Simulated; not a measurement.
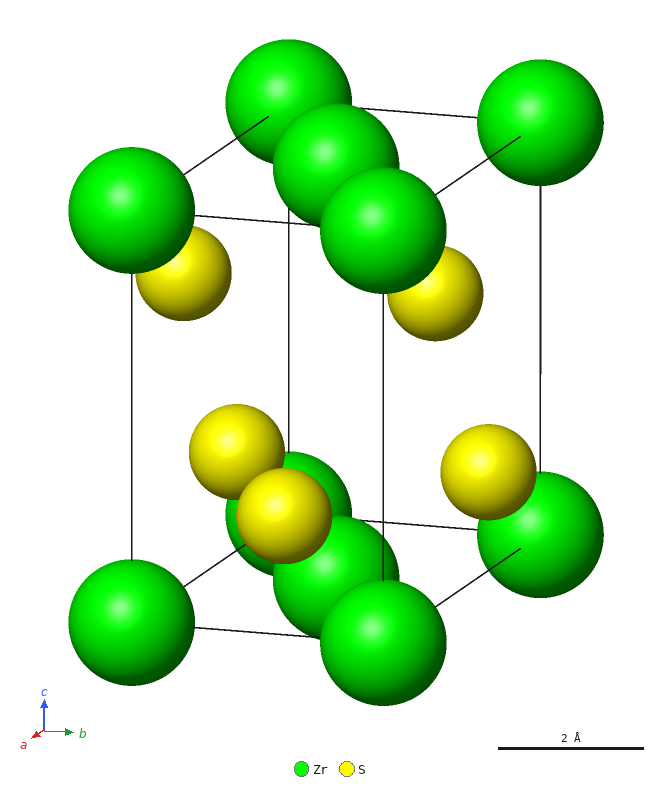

We look at a spheres-only model of the crystal slightly off an axis. Lines trace the edges of the conventional unit cell.

ZrS2, space group C2/m (No. 12), a = 6.723 Å, b = 3.674 Å, c = 5.857 Å, α = 90.00°, β = 90.00°, γ = 90.00°. The cell started as a structure listed in the Materials Project. The cell was then strained or its atoms displaced on purpose. The program was used for an electronic-structure calculation on it.

This one geometry was computed with an electronic-structure code (DFT, plane waves, PAW) at three levels of theory: HSE06, r2SCAN and PBE.

**How does the band gap change with the level of theory?**

PBE: a gap of 0.96 eV, indirect; r2SCAN: a gap of 1.25 eV, indirect; HSE06: a gap of 1.75 eV, indirect.

**Collect the results in a table.**

| level | cutoff (eV) | k-mesh of the run's cell | gap (eV) | pressure (GPa) |
| --- | --- | --- | --- | --- |
| HSE06 | 420 | 6×6×4 | 1.75 | -2.8 |
| r2SCAN | 500 | 12×12×4 | 1.25 | -2.1 |
| PBE | 420 | 12×12×4 | 0.96 | -1.5 |

Gaps are taken on the k-mesh, the band path or extra points of each run.

Wall times with 3 atoms in the input: PBE single point, 2.5 s; r2SCAN single point, 6.2 s; HSE06 single point, 51 s. They ran on 4 threads of Arm Neoverse V2. This isn't a like-for-like benchmark. The hosts were shared, so the times are rough. The program was a development build.
